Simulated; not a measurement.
Ru32N (slab)

The calculation's input:

```
crystal:
  lattice:
    - [5.3951895541, 0.0, 0.0]
    - [0.0, 8.5316359842, 0.0]
    - [0.0, 0.0, 26.7872853534]
  atoms:
    - { symbol: Ru, position: [0.5, 0.375, 0.3173147218] }
    - { symbol: Ru, position: [0.5, 0.875, 0.3173147218] }
    - { symbol: Ru, position: [0.0, 0.375, 0.3173147218] }
    - { symbol: Ru, position: [0.0, 0.875, 0.3173147218] }
    - { symbol: Ru, position: [0.75, 0.125, 0.3463855487] }
    - { symbol: Ru, position: [0.75, 0.625, 0.3463855487] }
    - { symbol: Ru, position: [0.25, 0.125, 0.3463855487] }
    - { symbol: Ru, position: [0.25, 0.625, 0.3463855487] }
    - { symbol: Ru, position: [0.75, 0.375, 0.4045272025] }
    - { symbol: Ru, position: [0.75, 0.875, 0.4045272025] }
    - { symbol: Ru, position: [0.25, 0.375, 0.4045272025] }
    - { symbol: Ru, position: [0.25, 0.875, 0.4045272025] }
    - { symbol: Ru, position: [0.0, 0.125, 0.4335980294] }
    - { symbol: Ru, position: [0.0, 0.625, 0.4335980294] }
    - { symbol: Ru, position: [0.5, 0.125, 0.4335980294] }
    - { symbol: Ru, position: [0.5, 0.625, 0.4335980294] }
    - { symbol: Ru, position: [0.0, 0.375, 0.4931890857] }
    - { symbol: Ru, position: [0.0, 0.875, 0.4931890857] }
    - { symbol: Ru, position: [0.5, 0.375, 0.4931890857] }
    - { symbol: Ru, position: [0.5, 0.875, 0.4931890857] }
    - { symbol: Ru, position: [0.25, 0.125, 0.5219921026] }
    - { symbol: Ru, position: [0.25, 0.625, 0.5219921026] }
    - { symbol: Ru, position: [0.75, 0.125, 0.5219921026] }
    - { symbol: Ru, position: [0.75, 0.625, 0.5219921026] }
    - { symbol: Ru, position: [0.25, 0.375, 0.5800843686] }
    - { symbol: Ru, position: [0.25, 0.875, 0.5800843686] }
    - { symbol: Ru, position: [0.75, 0.375, 0.5800843686] }
    - { symbol: Ru, position: [0.75, 0.875, 0.5800843686] }
    - { symbol: Ru, position: [0.5, 0.125, 0.6053648038] }
    - { symbol: Ru, position: [0.5, 0.625, 0.6053648038] }
    - { symbol: Ru, position: [0.0, 0.125, 0.6053648038] }
    - { symbol: Ru, position: [0.0, 0.625, 0.6053648038] }
    - { symbol: "N", position: [0.0, 0.625, 0.6867466972] }
basis:
  ecutwfc: 420
kpoints:
  mp_grid: { grid: [6, 4, 1] }
hamiltonian:
  xc: pbe
  dispersion: d3bj
scf:
  occupations: { method: gaussian, width: 0.1 }
output:
  forces: true
  eigenvalues: true
  write_density: true
  write_potential: true
  elf: true
  volumetric_format: npy
relax:
  adjacent_minimum: "off"
  f_tol: 0.03
  max_steps: 70
  constraints: [{ sites: [0, 1, 2, 3, 4, 5, 6, 7, 8, 9, 10, 11, 12, 13, 14, 15] }]
efield:
  axis: 3
  dipole_correction: true
```

Command:

```sh
dft run input.yaml --threads 8 --pin off --max-ram 22528MiB --backend cpu --events-out ev --progress --plain --runs-dir out
```

The fields are those of the run's last geometry, not of the input's.

Relaxed with some atoms held in place (force components of up to 0.8 eV/Å remain on those); computed without spin polarisation.

Computed with DFT PBE+D3(BJ), scalar-relativistic, plane waves, PAW.

Core electrons are frozen (PAW), and the valence fields are smoothed inside the atomic spheres.

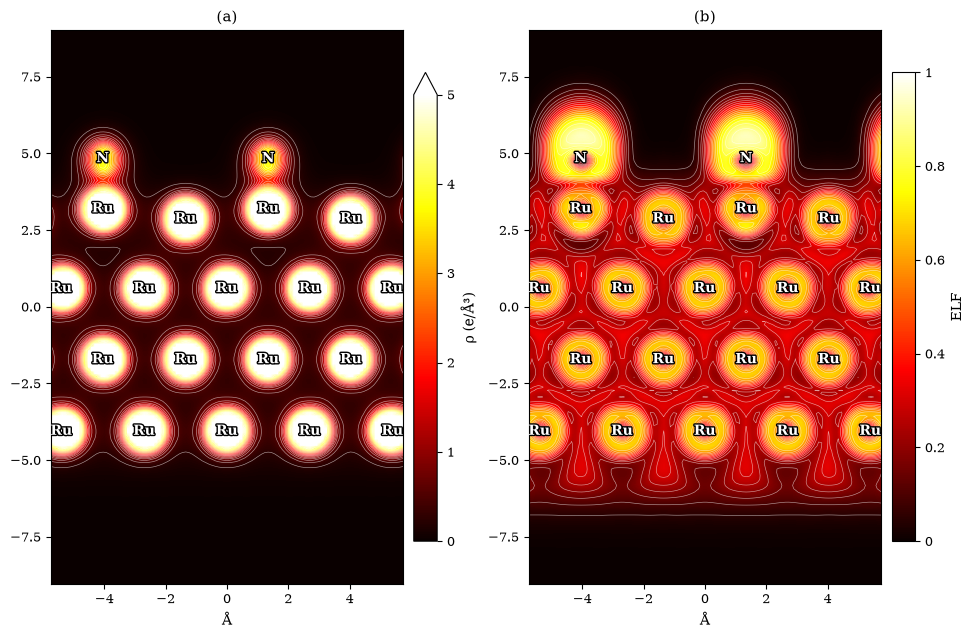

Figure 1. (a) valence electron density; (b) ELF on the (010) plane of the calculation cell, a cut from vacuum to vacuum.

What do the fields say about this system?

- The plane passes through Ru and N nuclei.
- Ru–N (1.64 Å): the density is about 2.5 e/Å³ at the midpoint, with its minimum of 2.2 e/Å³ about 0.9 Å from Ru; the ELF peaks at about 0.70 in the valence shell of N, 0.5 Å from its nucleus, and drops to about 0.45 between the two atoms.
- Ru–Ru (2.64 Å): ρ is about 0.44 e/Å³ halfway; the ELF is about 0.35 at the midpoint.
- Ru–Ru (2.68 Å): the density is about 0.4 e/Å³ at the midpoint; the ELF is about 0.30 at the midpoint.
- The density dies away to nearly zero in the vacuum.
- The features right at Ru lie inside the PAW spheres, where the map follows smoothed inner orbitals and isn't to be read closely.

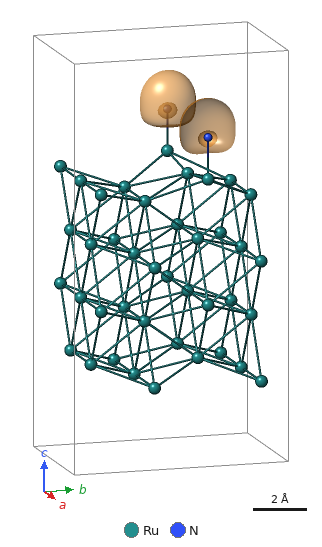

Figure 2. Isosurface of the electron localisation function at 0.6 (orange), seen slightly off an axis. Only the valence region is drawn (cores and ρ < 0.01 e/Å³ removed). Sticks mark near contacts.

Identify the bonds, lone pairs and shells in this picture.

At this value the surface marks out one lobe on N, pointing away from the bonds (lone pairs), counted in one cell of 33 atoms. Counts are for one cell; the picture repeats the cell along the surface. Profiles from the grid: Ru–Ru (2.58 Å): the ELF is about 0.35 at the midpoint.

Does the calculation give a band gap?

It has no gap at the Fermi level at this level of theory.

The PBE+D3(BJ) relaxation behind this (33 atoms in its input) needed 16 min on 8 threads of Intel Xeon at 2.5 GHz (Skylake/Cascade Lake), with a peak memory of 13 GiB. The host was shared, so the time is rough. The program was a development build.
